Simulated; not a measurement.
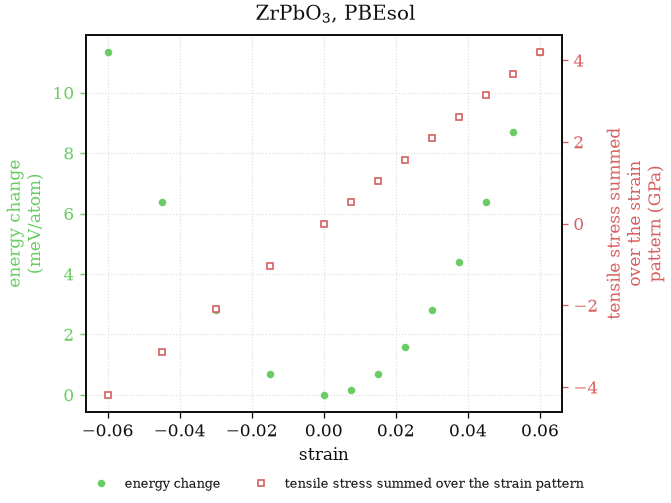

The picture above shows the energy change and tensile stress summed over the strain pattern against strain for ZrPbO₃, space group Amm2 (No. 38).

Cell as given: a = 4.116 Å, b = 4.192 Å, c = 4.192 Å, α = 88.71°, β = 90.00°, γ = 90.00°; 5 atoms.

Method: homogeneous strain of a crystal along one Voigt pattern with engineering shear, fractional coordinates fixed, by plane-wave density functional theory with PAW datasets, free energies less that of the undisturbed cell; scalar-relativistic. Level: PBEsol, no spin polarisation.

- wave cutoff: 420 eV
- k mesh: 6×6×6
- occupations: Gaussian
- smearing width: 0.05 eV
- k shift: (0, 0, 0) (mesh steps)
- start: relaxed
- strain pattern: (0, 0, 0, 0, 0, 1) (xx yy zz yz xz xy with engineering shear)

The points at strain −0.045, −0.015, 0.03 and 0.06 follow from computed ones by symmetry.

Give the values behind the plot as a table.

| strain | energy change (meV/atom) | tensile stress summed over the strain pattern (GPa) |
| --- | --- | --- |
| −0.0600 | 11.33 | −4.190 |
| −0.0450 | 6.37 | −3.138 |
| −0.0300 | 2.81 | −2.091 |
| −0.0150 | 0.70 | −1.045 |
| 0.0000 | 0.00 | 0.000 |
| 0.0075 | 0.17 | 0.522 |
| 0.0150 | 0.70 | 1.045 |
| 0.0225 | 1.58 | 1.567 |
| 0.0300 | 2.81 | 2.091 |
| 0.0375 | 4.41 | 2.614 |
| 0.0450 | 6.37 | 3.138 |
| 0.0525 | 8.69 | 3.664 |
| 0.0600 | 11.33 | 4.190 |

Timing: 8 of the runs behind this (PBEsol single point; inputs of 5 atoms) took 9.9 to 12 s of wall time each (median 10 s), on one thread of Arm Neoverse V2. Launch command: `dft run input.yaml --threads 1 --pin off --max-ram 2560MiB --backend cpu --events-out ev --progress --plain --runs-dir out`. The hosts were shared, and the program was a development build.
